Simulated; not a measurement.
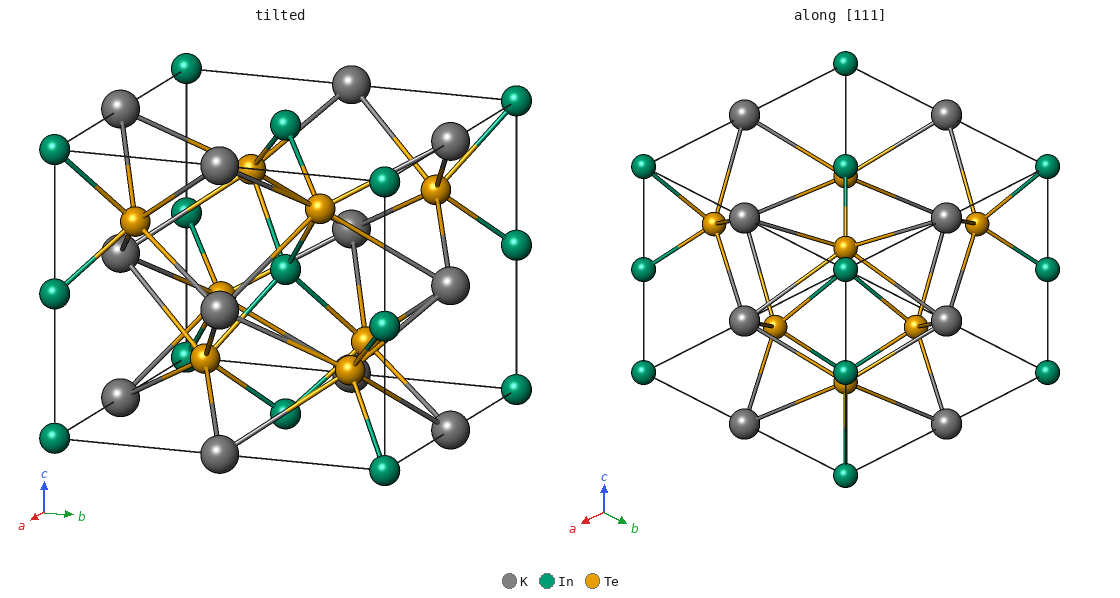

A ball-and-stick rendering, viewed slightly off an axis and along [111]. The frame is the conventional unit cell; atoms at its boundary are shown with their periodic copies.

Characterise what is shown.

Formula: KInTe2. The lattice is body-centred tetragonal and the space group I-42m (No. 121). Counting shared atoms by their share gives 4 K, 4 In, 8 Te, or 16 atoms. Each In atom has four Te in a distorted tetrahedral arrangement around it. Te is linked to four K and two In. With all bonds counted the structure is a three-dimensional framework. Leaving out the bonds to K, what remains is InTe2 chains along [001].

The cell started as a measured structure from the Crystallography Open Database. The cell was then strained or its atoms displaced on purpose. A calculation with the program used it as input.

At this level of theory the cell isn't at rest (force components up to 1.1 eV/Å), so its distances can differ from those at equilibrium, the more so the softer the solid.

Timing: the r2SCAN single point behind this (8 atoms in its input) needed 87 s of wall time on one thread of Arm Neoverse V2, with a peak memory of 1.3 GiB. The host was shared with other jobs. The program was a development build.
